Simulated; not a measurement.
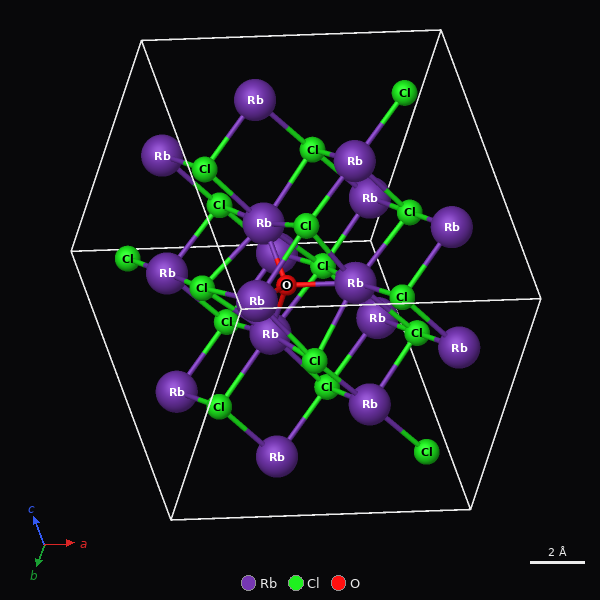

The image is a ball-and-stick drawing of a crystal, viewed from a general direction. The wireframe shows the supercell. The host is RbCl, in a cell of 32 sites, and the cell carries a charge of -1.

Question: What defect is present?

Answer: An interstitial oxygen atom. It is bonded to four Rb in a tetrahedral arrangement at about 2.6 Å.

Results below were computed with DFT PBEsol, scalar-relativistic, plane waves, PAW; the settings were plane waves up to 420 eV, a 2×2×2 mesh of k-points, Gaussian smearing of 0.01 eV, collinear spins.

Question: Does the cell have a net magnetic moment?

Answer: Yes, a net moment of 1.0 μB per cell in this solution.

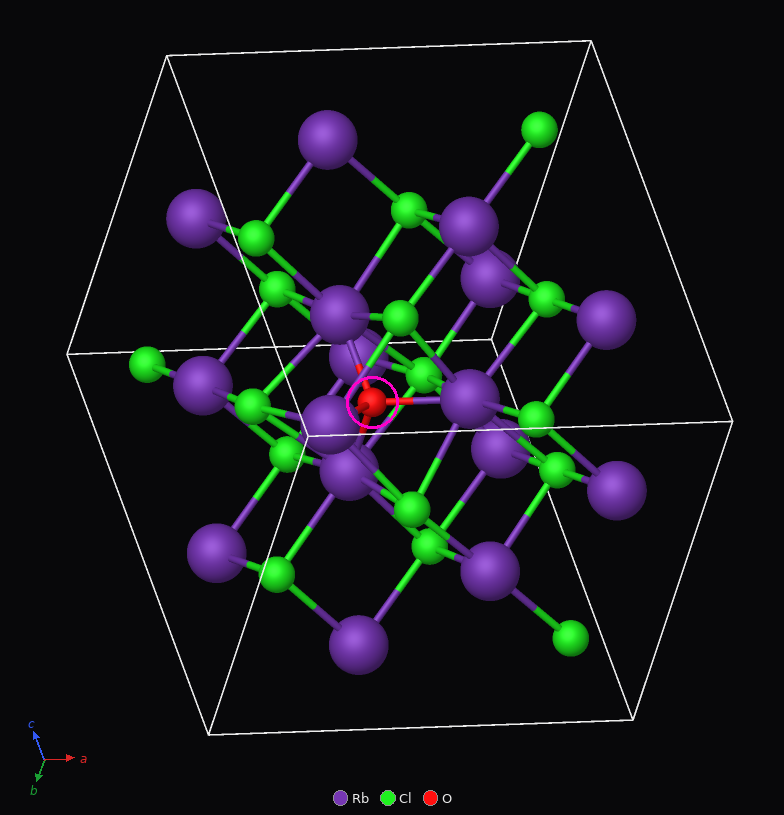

The same cell with a ring at the defect's site.

The atoms were relaxed in the host's cell with the program, DFT PBEsol, scalar-relativistic, plane waves, PAW.

The PBEsol relaxation behind this (33 atoms in its input) took 1.8 min of wall time on 4 threads of Intel Xeon 6975P-C (Granite Rapids), with a peak memory of 3.5 GiB. The machine was shared, and the program was a development build.
